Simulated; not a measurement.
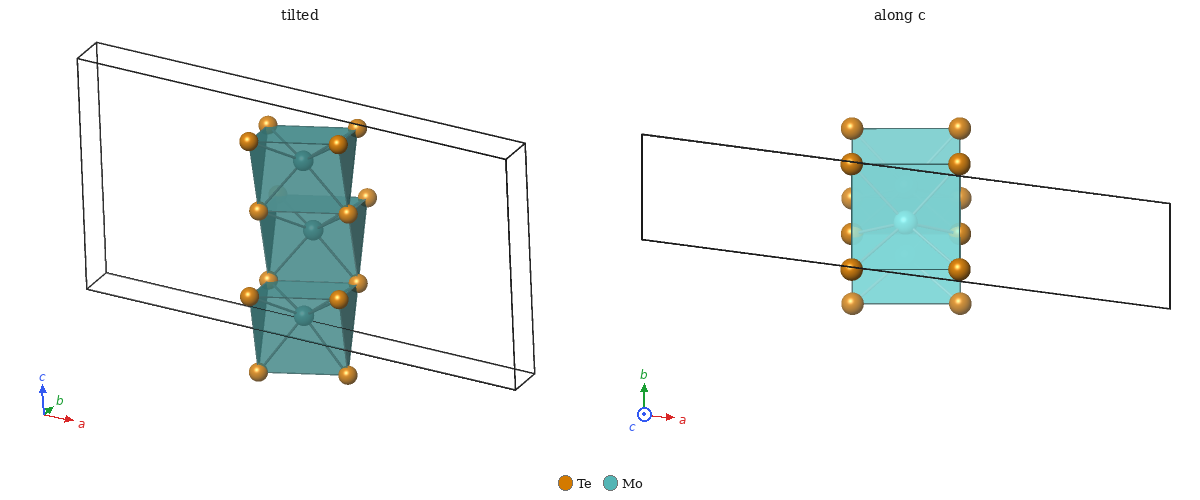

The image is a polyhedral drawing of a crystal, viewed slightly off an axis and along the c axis. The cell (the run's own, in a reduced setting) is drawn as a box. Some neighbours outside the box are added.

Give a description of the structure.

- The stoichiometry is Te$_{2}$Mo.
- It has 9 atoms to the cell (6 Te, 3 Mo).
- The polyhedra are MoTe6 trigonal prisms; they share edges.
- Each Te has three Mo in a trigonal pyramidal arrangement. Around each Mo lie six Te in a distorted trigonal prismatic arrangement.
- The contacts within bonding distance build Te2Mo layers parallel to (100).

The model was built from a structure listed in the Materials Project. The crystal was then opened or pressed together across a cut. It was run through an electronic-structure code as a DFT input.

At this level of theory the run's own cell isn't at rest (forces up to 1.2 eV/Å), so its distances can differ from those at equilibrium, the more so the softer the solid.

Run time: the r2SCAN single point behind this (9 atoms in its input) took 1.8 min of wall time on 2 threads of Intel Xeon Platinum 8375C (Ice Lake), with a peak memory of 2.4 GiB. The host was shared, so the time is rough. The program was a development build.
